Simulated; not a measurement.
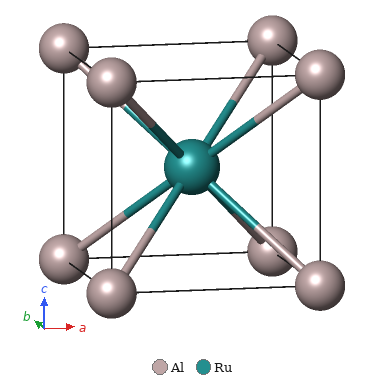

System: AlRu, space group Pm-3m (No. 221). The picture shows the cell.

Structure:
```
CELL_PARAMETERS angstrom
3.00418 0.00000 0.00000
0.00000 3.00418 0.00000
0.00000 0.00000 3.00418
ATOMIC_POSITIONS crystal
Al 0.00000 0.00000 0.00000
Ru 0.50000 0.50000 0.50000
```

Calculation: energy, stress and cell of a relaxed crystal along a series of strains, atoms and what the cell freedom names relaxed within the symmetry; plane waves with PAW datasets, Γ-centred k mesh; energies extrapolated to zero smearing. Level: PBE, no spin polarisation.

wave cutoff 420 eV; k mesh 14×14×14; occupations Gaussian; smearing width 0.1 eV; strain kind isotropic; cell freedom cell held, all vectors scaled.

Predict the energy change and volume change against strain. The strain takes the values −4.5, −3.0, −1.5, 0.0, 1.5, 3.0, 4.5 %.

The energy rises on both sides of the starting structure, which is therefore the lowest of these points. The energy change is 182 meV/atom at strain −4.5 % and 136 meV/atom at 4.5 %; the lowest computed point is at strain 0.0 % (0 meV/atom), in a single well. The volume change rises from −12.90 % at strain −4.5 % to 14.12 % at 4.5 %. The solid is metallic at every point.

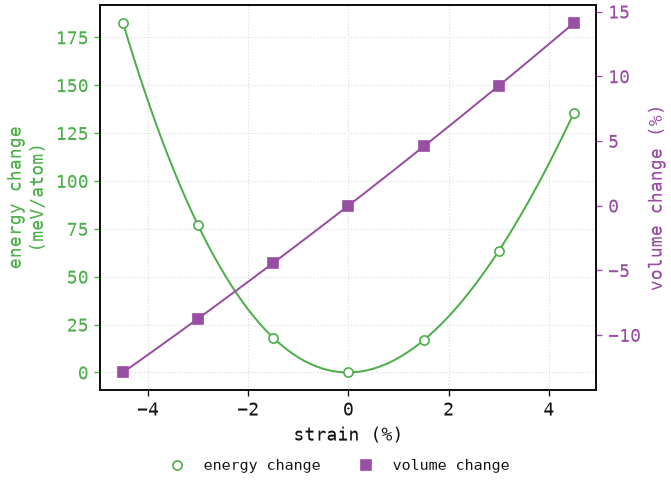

Timing: 7 timed runs behind this (PBE single point; inputs of 2 atoms) needed 3.6 to 4.6 s of wall time each (median 4.2 s), on one thread (processor not recorded). The program was a development build.
